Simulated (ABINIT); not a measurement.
# Run report: CoO, geometry relaxation (part 3 of 3)

CoO (Fm-3m, 2 atoms in the cell); Kohn-Sham DFT of a periodic cell, PBEsol, unnamed-code PAW PBE default generated set, frozen core, spin-polarised (ABINIT 10.8.3); cutoff 435.38 eV, 8×8×8 k-mesh, fermi-dirac of 0.05 eV, collinear spins. The structure derives from an entry of the Crystallography Open Database.

Geometry of the input (Å; fractional positions):
```
0.0000  2.1315  2.1315
2.1315  0.0000  2.1315
2.1315  2.1315  0.0000
Co 0.0000  0.0000  0.0000
O  0.5000  0.5000  0.5000
```

## What the program printed, continued
```
 ------------------------------------------------------------------------------------------------------------
  Sum:                12.756585     9.925489     22.682075     2.831096
 Total magnetization (from the atomic spheres):                2.831096
 Total magnetization (exact up - dn):                          2.813866

---OUTPUT-----------------------------------------------------------------------

 Cartesian coordinates (xcart) [bohr]
  0.00000000000000E+00  0.00000000000000E+00  0.00000000000000E+00
  3.94223017122375E+00  3.94223017122374E+00  3.94223017122375E+00
 Reduced coordinates (xred)
  0.00000000000000E+00  0.00000000000000E+00  0.00000000000000E+00
  5.00000000000000E-01  5.00000000000000E-01  5.00000000000000E-01
 Cartesian forces (fcart) [Ha/bohr]; max,rms= 0.00000E+00 0.00000E+00 (free atoms)
 -0.00000000000000E+00 -0.00000000000000E+00 -0.00000000000000E+00
 -0.00000000000000E+00 -0.00000000000000E+00 -0.00000000000000E+00
 Gradient of E wrt nuclear positions in reduced coordinates (gred)
  0.00000000000000E+00  0.00000000000000E+00  0.00000000000000E+00
  0.00000000000000E+00  0.00000000000000E+00  0.00000000000000E+00
 Scale of Primitive Cell (acell) [bohr]
  5.57515537414103E+00  5.57515537414103E+00  5.57515537414103E+00
 Real space primitive translations (rprimd) [bohr]
  0.00000000000000E+00  3.94223017122374E+00  3.94223017122374E+00
  3.94223017122374E+00  0.00000000000000E+00  3.94223017122374E+00
  3.94223017122374E+00  3.94223017122374E+00  0.00000000000000E+00
 Unitary Cell Volume (ucvol) [Bohr^3]=  1.22533807315647E+02
 Angles (23,13,12)= [degrees]
  6.00000000000000E+01  6.00000000000000E+01  6.00000000000000E+01
 Lengths [Bohr]
  5.57515537414103E+00  5.57515537414103E+00  5.57515537414103E+00
 Stress tensor in cartesian coordinates (strten) [Ha/bohr^3]
  1.11854087546381E-06  0.00000000000000E+00  0.00000000000000E+00
  0.00000000000000E+00  1.11854087543606E-06  0.00000000000000E+00
  0.00000000000000E+00  0.00000000000000E+00  1.11854087544994E-06
 Total energy (etotal) [Ha]= -1.62367982857495E+02

 Difference of energy with previous step (new-old):
           Absolute (Ha)=-7.49130E-06
           Relative     =-4.61378E-08

--- Iteration: ( 5/50) Internal Cycle: (1/1)
--------------------------------------------------------------------------------

---SELF-CONSISTENT-FIELD CONVERGENCE--------------------------------------------

--- !BeginCycle
iteration_state: {dtset: 1, itime: 5, icycle: 1, }
solver: {iscf: 17, nstep: 80, nline: 4, wfoptalg: 10, }
tolerances: {tolvrs: 1.00E-10, }
...

     iter   Etot(hartree)      deltaE(h)  residm     nres2   difmagsph maxmagsph
 ETOT  1  -162.36798516064    -1.624E+02 4.196E-05 1.881E-03 2.520E+00 2.520E+00
 ETOT  2  -162.36798873900    -3.578E-06 1.076E-07 6.074E-03 8.358E-03 2.528E+00
 ETOT  3  -162.36798269250     6.046E-06 2.611E-06 2.690E-05 5.362E-03 2.523E+00
 ETOT  4  -162.36798288406    -1.916E-07 1.935E-08 3.441E-05 4.067E-04 2.523E+00
 ETOT  5  -162.36798287433     9.736E-09 4.126E-09 1.029E-05 2.997E-05 2.523E+00
 ETOT  6  -162.36798287528    -9.544E-10 7.391E-10 8.202E-06 5.548E-05 2.523E+00
 ETOT  7  -162.36798286847     6.811E-09 3.940E-09 9.906E-08 1.424E-04 2.523E+00
 ETOT  8  -162.36798286860    -1.271E-10 7.286E-11 3.335E-08 1.171E-05 2.523E+00
 ETOT  9  -162.36798286858     1.927E-11 6.745E-12 4.528E-10 1.399E-05 2.523E+00
 ETOT 10  -162.36798286858    -1.393E-12 3.263E-13 3.249E-10 3.725E-06 2.523E+00
 ETOT 11  -162.36798286858     2.842E-14 1.561E-13 9.164E-12 1.323E-06 2.523E+00

 At SCF step   11       nres2   =  9.16E-12 < tolvrs=  1.00E-10 =>converged.

 Cartesian components of stress tensor (hartree/bohr^3)
  sigma(1 1)=  9.47291939E-09  sigma(3 2)=  0.00000000E+00
  sigma(2 2)=  9.47291941E-09  sigma(3 1)=  0.00000000E+00
  sigma(3 3)=  9.47291938E-09  sigma(2 1)=  0.00000000E+00

--- !ResultsGS
iteration_state: {dtset: 1, itime: 5, icycle: 1, }
comment   : Summary of ground state results
lattice_vectors:
- [  0.0000000,   3.9420150,   3.9420150, ]
- [  3.9420150,   0.0000000,   3.9420150, ]
- [  3.9420150,   3.9420150,   0.0000000, ]
lattice_lengths: [   5.57485,    5.57485,    5.57485, ]
lattice_angles: [ 60.000,  60.000,  60.000, ] # degrees, (23, 13, 12)
lattice_volume:   1.2251375E+02
convergence: {deltae:  2.842E-14, res2:  9.164E-12, residm:  1.561E-13, diffor: null, }
etotal    :  -1.62367983E+02
entropy   :   0.00000000E+00
fermie    :   3.37881953E-01
cartesian_stress_tensor: # hartree/bohr^3
- [  9.47291939E-09,   0.00000000E+00,   0.00000000E+00, ]
- [  0.00000000E+00,   9.47291941E-09,   0.00000000E+00, ]
- [  0.00000000E+00,   0.00000000E+00,   9.47291938E-09, ]
pressure_GPa:  -2.7870E-04
xred      :
- [  0.0000E+00,   0.0000E+00,   0.0000E+00, Co]
- [  5.0000E-01,   5.0000E-01,   5.0000E-01,  O]
cartesian_forces: # hartree/bohr
- [ -0.00000000E+00,  -0.00000000E+00,  -0.00000000E+00, ]
- [ -0.00000000E+00,  -0.00000000E+00,  -0.00000000E+00, ]
force_length_stats: {min:   0.00000000E+00, max:   0.00000000E+00, mean:   0.00000000E+00, }
...

 Integrated electronic and magnetization densities in atomic spheres:
 ------------------------------------------------------------------------------------------------------------
 Radius=ratsph(iatom), smearing ratsm=  0.0000. Diff(up-dn)=approximate z local magnetic moment.
    Atom    Radius    up_density   dn_density  Total(up+dn)  Diff(up-dn)
    1 Co   2.62861     9.740771     7.217680     16.958450     2.523091
    2  O   1.79524     3.015668     2.707902      5.723570     0.307766
 ------------------------------------------------------------------------------------------------------------
  Sum:                12.756439     9.925582     22.682021     2.830857
 Total magnetization (from the atomic spheres):                2.830857
 Total magnetization (exact up - dn):                          2.813629

---OUTPUT-----------------------------------------------------------------------

 Cartesian coordinates (xcart) [bohr]
  0.00000000000000E+00  0.00000000000000E+00  0.00000000000000E+00
  3.94201502670692E+00  3.94201502670692E+00  3.94201502670692E+00
 Reduced coordinates (xred)
  0.00000000000000E+00  0.00000000000000E+00  0.00000000000000E+00
  5.00000000000000E-01  5.00000000000000E-01  5.00000000000000E-01
 Cartesian forces (fcart) [Ha/bohr]; max,rms= 0.00000E+00 0.00000E+00 (free atoms)
 -0.00000000000000E+00 -0.00000000000000E+00 -0.00000000000000E+00
 -0.00000000000000E+00 -0.00000000000000E+00 -0.00000000000000E+00
 Gradient of E wrt nuclear positions in reduced coordinates (gred)
  0.00000000000000E+00  0.00000000000000E+00  0.00000000000000E+00
  0.00000000000000E+00  0.00000000000000E+00  0.00000000000000E+00
 Scale of Primitive Cell (acell) [bohr]
  5.57485111384747E+00  5.57485111384747E+00  5.57485111384747E+00
 Real space primitive translations (rprimd) [bohr]
  0.00000000000000E+00  3.94201502670692E+00  3.94201502670692E+00
  3.94201502670692E+00  0.00000000000000E+00  3.94201502670692E+00
  3.94201502670692E+00  3.94201502670692E+00  0.00000000000000E+00
 Unitary Cell Volume (ucvol) [Bohr^3]=  1.22513746814152E+02
 Angles (23,13,12)= [degrees]
  6.00000000000000E+01  6.00000000000000E+01  6.00000000000000E+01
 Lengths [Bohr]
  5.57485111384747E+00  5.57485111384747E+00  5.57485111384747E+00
 Stress tensor in cartesian coordinates (strten) [Ha/bohr^3]
  9.47291939334960E-09  0.00000000000000E+00  0.00000000000000E+00
  0.00000000000000E+00  9.47291941416628E-09  0.00000000000000E+00
  0.00000000000000E+00  0.00000000000000E+00  9.47291937947181E-09
 Total energy (etotal) [Ha]= -1.62367982868578E+02

 Difference of energy with previous step (new-old):
           Absolute (Ha)=-1.10835E-08
           Relative     =-6.82614E-11

 At Broyd/MD step   5, gradients are converged :
  max grad (force/stress) = 9.4729E-07 < tolmxf= 2.0000E-05 ha/bohr (free atoms)

================================================================================

 ----iterations are completed or convergence reached----

 Mean square residual over all n,k,spin=   21.731E-15; max=  15.606E-14
 reduced coordinates (array xred) for    2 atoms
       0.000000000000      0.000000000000      0.000000000000
       0.500000000000      0.500000000000      0.500000000000
 rms dE/dt=  0.0000E+00; max dE/dt=  0.0000E+00; dE/dt below (all hartree)
    1       0.000000000000      0.000000000000      0.000000000000
    2       0.000000000000      0.000000000000      0.000000000000

 cartesian coordinates (angstrom) at end:
    1      0.00000000000000     0.00000000000000     0.00000000000000
    2      2.08602451575530     2.08602451575530     2.08602451575530

 cartesian forces (hartree/bohr) at end:
    1     -0.00000000000000    -0.00000000000000    -0.00000000000000
    2     -0.00000000000000    -0.00000000000000    -0.00000000000000
 frms,max,avg= 0.0000000E+00 0.0000000E+00   0.000E+00  0.000E+00  0.000E+00 h/b

 cartesian forces (eV/Angstrom) at end:
    1     -0.00000000000000    -0.00000000000000    -0.00000000000000
    2     -0.00000000000000    -0.00000000000000    -0.00000000000000
 frms,max,avg= 0.0000000E+00 0.0000000E+00   0.000E+00  0.000E+00  0.000E+00 e/A
 length scales=  5.574851113847  5.574851113847  5.574851113847 bohr
              =  2.950084161624  2.950084161624  2.950084161624 angstroms
 Fermi (or HOMO) energy (hartree) =   0.33788   Average Vxc (hartree)=  -0.47249
 Magnetization (Bohr magneton)=  2.81362736E+00
 Total spin up =  1.29068137E+01   Total spin down =  1.00931863E+01
 Eigenvalues (hartree) for nkpt=  29  k points, SPIN UP:
 kpt#   1, nband= 16, wtk=  0.00195, kpt=  0.0000  0.0000  0.0000 (reduced coord)
  -3.21049   -1.86548   -1.86548   -1.86548   -0.42965    0.20710    0.20710    0.20710
   0.21643    0.21643    0.21962    0.21962    0.21962    0.37845    0.94860    1.00975
      occupation numbers for kpt#   1
   1.00000    1.00000    1.00000    1.00000    1.00000    1.00000    1.00000    1.00000
   1.00000    1.00000    1.00000    1.00000    1.00000    0.00000    0.00000    0.00000
 prteigrs : prtvol=0 or 1, do not print more k-points.

 Eigenvalues (hartree) for nkpt=  29  k points, SPIN DOWN:
 kpt#   1, nband= 16, wtk=  0.00195, kpt=  0.0000  0.0000  0.0000 (reduced coord)
  -3.10334   -1.76059   -1.76059   -1.76059   -0.41161    0.22776    0.22776    0.22776
   0.29171    0.29171    0.29171    0.32947    0.32947    0.39833    0.94702    1.03148
      occupation numbers for kpt#   1
   1.00000    1.00000    1.00000    1.00000    1.00000    1.00000    1.00000    1.00000
   1.00000    1.00000    1.00000    0.98983    0.98983    0.00000    0.00000    0.00000
 prteigrs : prtvol=0 or 1, do not print more k-points.

--- !EnergyTerms
iteration_state     : {dtset: 1, itime: 5, icycle: 1, }
comment             : Components of total free energy in Hartree
kinetic             :  2.27576856010448E+01
hartree             :  5.03861129317336E+01
xc                  : -8.34137305934540E+00
Ewald energy        : -1.08598373610612E+02
psp_core            :  4.97515695197619E+00
local_psp           : -1.27512973884612E+02
PAW spherical_terms :  3.96690672955090E+00
internal            : -1.62366858340264E+02
'-kT*entropy'       : -1.12453336388100E-03
total_energy        : -1.62367982873628E+02
total_energy_eV     : -4.41825789595512E+03
...

--- !EnergyTermsDC
iteration_state     : {dtset: 1, itime: 5, icycle: 1, }
comment             : '"Double-counting" decomposition of free energy'
band_energy         : -1.53065513865116E+01
Ewald energy        : -1.08598373610612E+02
psp_core            :  4.97515695197619E+00
xc_dc               : -4.79501834519880E+01
PAW spherical_terms :  4.51309316192126E+00
internal            : -1.62366858335214E+02
'-kT*entropy'       : -1.12453336388100E-03
total_energy_dc     : -1.62367982868578E+02
total_energy_dc_eV  : -4.41825789581771E+03
...

--- !EnergyTermsWithPAWCore
iteration_state     : {dtset: 1, itime: 5, icycle: 1, }
comment             : 'Components of total free energy, including PAW core contributions'
Total energy        : -1.45627535513555E+03
Total energy DC     : -1.45627535513050E+03
Total energy (eV)   : -3.96272711690965E+04
Total energy DC (eV): -3.96272711689591E+04
...

 Cartesian components of stress tensor (hartree/bohr^3)
  sigma(1 1)=  9.47291939E-09  sigma(3 2)=  0.00000000E+00
  sigma(2 2)=  9.47291941E-09  sigma(3 1)=  0.00000000E+00
  sigma(3 3)=  9.47291938E-09  sigma(2 1)=  0.00000000E+00

-Cartesian components of stress tensor (GPa)         [Pressure= -2.7870E-04 GPa]
- sigma(1 1)=  2.78702911E-04  sigma(3 2)=  0.00000000E+00
- sigma(2 2)=  2.78702911E-04  sigma(3 1)=  0.00000000E+00
- sigma(3 3)=  2.78702910E-04  sigma(2 1)=  0.00000000E+00

== END DATASET(S) ==============================================================
================================================================================

 -outvars: echo values of variables after computation  --------
            acell      5.5748511138E+00  5.5748511138E+00  5.5748511138E+00 Bohr
           etotal     -1.6236798287E+02
            fcart     -0.0000000000E+00 -0.0000000000E+00 -0.0000000000E+00
                      -0.0000000000E+00 -0.0000000000E+00 -0.0000000000E+00
            rprim      0.0000000000E+00  7.0710678119E-01  7.0710678119E-01
                       7.0710678119E-01  0.0000000000E+00  7.0710678119E-01
                       7.0710678119E-01  7.0710678119E-01  0.0000000000E+00
           strten      9.4729193933E-09  9.4729194142E-09  9.4729193795E-09
                       0.0000000000E+00  0.0000000000E+00  0.0000000000E+00
           xangst      0.0000000000E+00  0.0000000000E+00  0.0000000000E+00
                       2.0860245158E+00  2.0860245158E+00  2.0860245158E+00
             xred      0.0000000000E+00  0.0000000000E+00  0.0000000000E+00
                       5.0000000000E-01  5.0000000000E-01  5.0000000000E-01
 Calculation completed.
```

## Trajectory as extended XYZ (Å, eV, eV/Å), 5 frames, from step=0 to step=4
```
2
Lattice="0.0000 2.1315 2.1315 2.1315 0.0000 2.1315 2.1315 2.1315 0.0000" Properties=species:S:1:pos:R:3:forces:R:3 step=0 energy=-4418.21304
Co    0.0000    0.0000    0.0000    0.0000   0.0000   0.0000
O     2.1315    2.1315    2.1315    0.0000   0.0000   0.0000
2
Lattice="0.0000 2.1075 2.1075 2.1075 0.0000 2.1075 2.1075 2.1075 0.0000" Properties=species:S:1:pos:R:3:forces:R:3 step=1 energy=-4418.24737
Co    0.0000    0.0000    0.0000    0.0000   0.0000   0.0000
O     2.1075    2.1075    2.1075    0.0000   0.0000   0.0000
2
Lattice="0.0000 2.0831 2.0831 2.0831 0.0000 2.0831 2.0831 2.0831 0.0000" Properties=species:S:1:pos:R:3:forces:R:3 step=2 energy=-4418.25769
Co    0.0000    0.0000    0.0000    0.0000   0.0000   0.0000
O     2.0831    2.0831    2.0831    0.0000   0.0000   0.0000
2
Lattice="0.0000 2.0861 2.0861 2.0861 0.0000 2.0861 2.0861 2.0861 0.0000" Properties=species:S:1:pos:R:3:forces:R:3 step=3 energy=-4418.25790
Co    0.0000    0.0000    0.0000    0.0000   0.0000   0.0000
O     2.0861    2.0861    2.0861    0.0000   0.0000   0.0000
2
Lattice="0.0000 2.0860 2.0860 2.0860 0.0000 2.0860 2.0860 2.0860 0.0000" Properties=species:S:1:pos:R:3:forces:R:3 step=4 energy=-4418.25790
Co    0.0000    0.0000    0.0000    0.0000   0.0000   0.0000
O     2.0860    2.0860    2.0860    0.0000   0.0000   0.0000
```

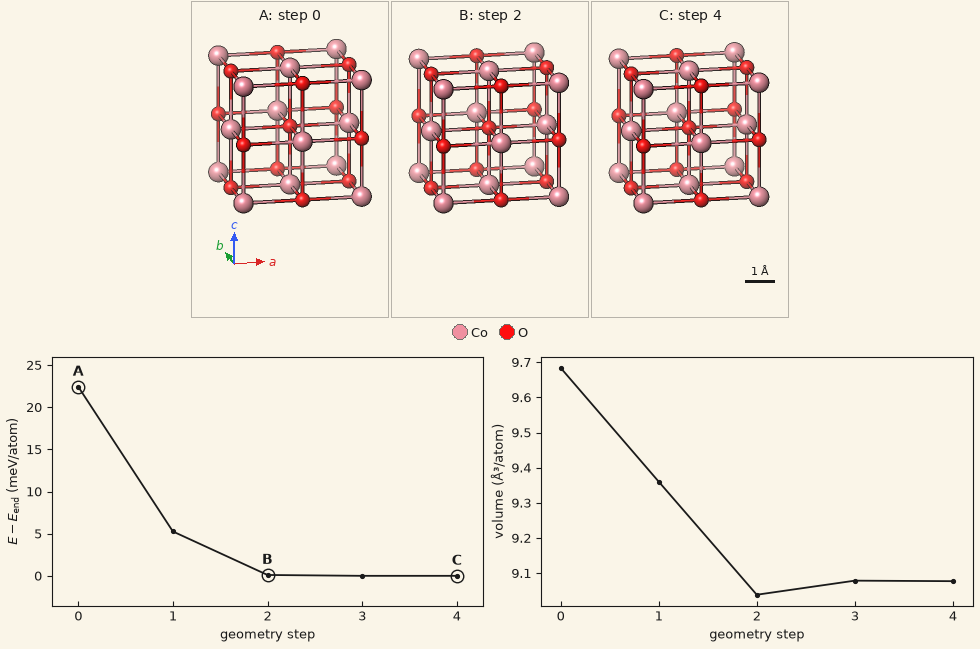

Figure 1. Frames of the relaxation (ball-and-stick view of the cell 4 times as large as that of the calculation, set on its symmetry axes, seen slightly off an axis) above the curves, on which the letters mark them (steps are counted from 0).

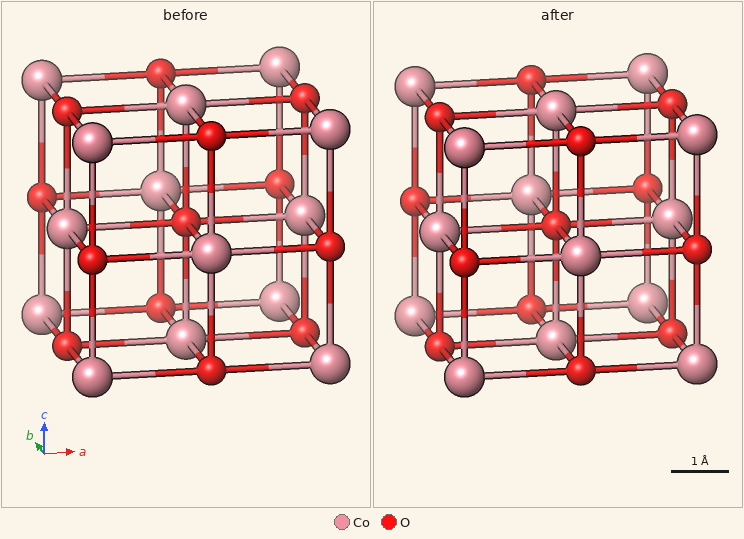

Figure 2. Before (left) and after (right) the relaxation, at one scale (ball-and-stick view of the cell 4 times as large as that of the calculation, set on its symmetry axes, seen slightly off an axis). Over 4 geometry steps the energy falls by 22.4 meV per atom. All forces vanish by symmetry, so only the cell relaxes. No atom moves by more than 0.005 Å relative to the cell. The volume changes by −6.3 %, with a = b = c 4.263 → 4.172 Å (−2.1 %). Among the contacts that change: Co1–O2 2.131 → 2.086 Å. The space group stays Fm-3m (No. 225). (Atoms are counted from 1 in the order of the input.)

A run of the PBEsol cell relaxation behind this (2 atoms in its input): on 4 MPI ranks of Intel Xeon 6975P-C (Granite Rapids). Command: `mpirun --bind-to none -np 4 abinit run.abi > log 2>&1`.
